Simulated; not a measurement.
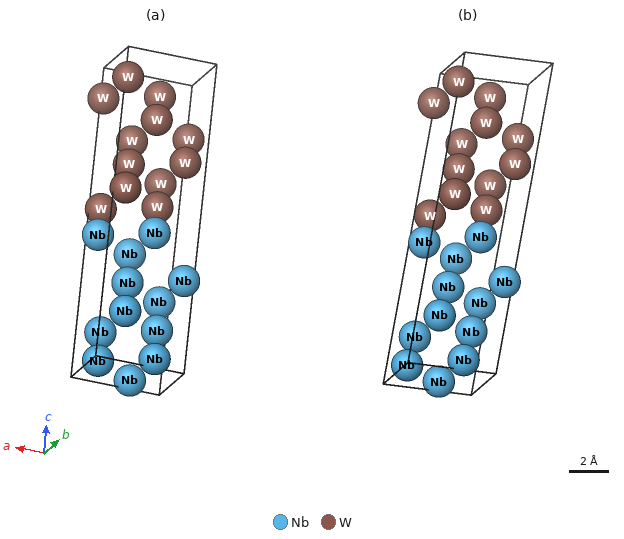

The structure of an interface cell of composition NbW before (left) and after (right) a relaxation, at one scale.

The picture is a spheres-only view of the conventional cell (2 times the calculation's cell), seen from a free direction. Lengths and directions refer to the drawn axes.

Case: coherent stack.

Method: DFT PBEsol, scalar-relativistic, plane waves, PAW.

Input file:
```yaml
crystal:
  lattice:
    - [2.948925887, 0.0, 0.0]
    - [-1.4744629435, 2.5538447321, 0.0]
    - [11.6227652436, 6.7104066421, 18.1167760195]
  atoms:
    - { symbol: Nb, position: [0.5216314614, 0.2608157307, 0.0275987295] }
    - { symbol: Nb, position: [0.4898701022, 0.2449350511, 0.1605025034] }
    - { symbol: Nb, position: [0.4581087431, 0.2290543715, 0.2934062773] }
    - { symbol: Nb, position: [0.4263473839, 0.213173692, 0.4263100512] }
    - { symbol: W, position: [0.4263473839, 0.213173692, 0.5513100512] }
    - { symbol: W, position: [0.4581087431, 0.2290543715, 0.6684062773] }
    - { symbol: W, position: [0.4898701022, 0.2449350511, 0.7855025034] }
    - { symbol: W, position: [0.5216314614, 0.2608157307, 0.9025987295] }
basis:
  ecutwfc: 420
kpoints:
  mp_grid: { grid: [12, 12, 2] }
hamiltonian:
  xc: pbesol
scf:
  occupations: { method: gaussian, width: 0.1 }
output:
  forces: true
  stress: true
  eigenvalues: true
  populations: true
relax:
  adjacent_minimum: "off"
  f_tol: 0.02
  max_steps: 70
  cell: { fix: [a, b, gamma], stress_tol: 0.15 }
```

Q: Summarise the run.

A: Over 9 accepted moves (11 points after the start) the energy falls by 0.398 eV per cell of the calculation. The largest force component goes from 0.38 to 0.013 eV/Å. Pressure: 0.34 GPa at the start and −1.46 GPa at the end. The line search rejected the trial step at point 7 of the run, counted from 0. At 1 point the geometry stayed and the basis and grid were re-selected for the new cell (energy shift of 1.0 meV per cell of the calculation at most each time). The largest moves relative to the cell, 0.22 Å, are those of Nb1 and Nb4. Nb4 goes roughly along −a. Largest moves by element: Nb 0.22 Å, W 0.21 Å. The drawn cell changes as follows: a unchanged at 5.108 Å, b unchanged at 2.949 Å, c 18.216 → 18.753 Å (+2.9 %), β 96.0° → 104.6°; the volume changes by +0.2 %. Among the contacts that change: Nb2–Nb3 2.949 → 2.643 Å, Nb1–Nb2 2.949 → 2.672 Å, Nb1–W8 2.818 → 2.635 Å, Nb2–Nb3 (another image) 2.949 → 3.128 Å.

Timing: the PBEsol cell relaxation behind this (8 atoms in its input) took 9.6 min of wall time on one thread (processor not recorded). The program was a development build.
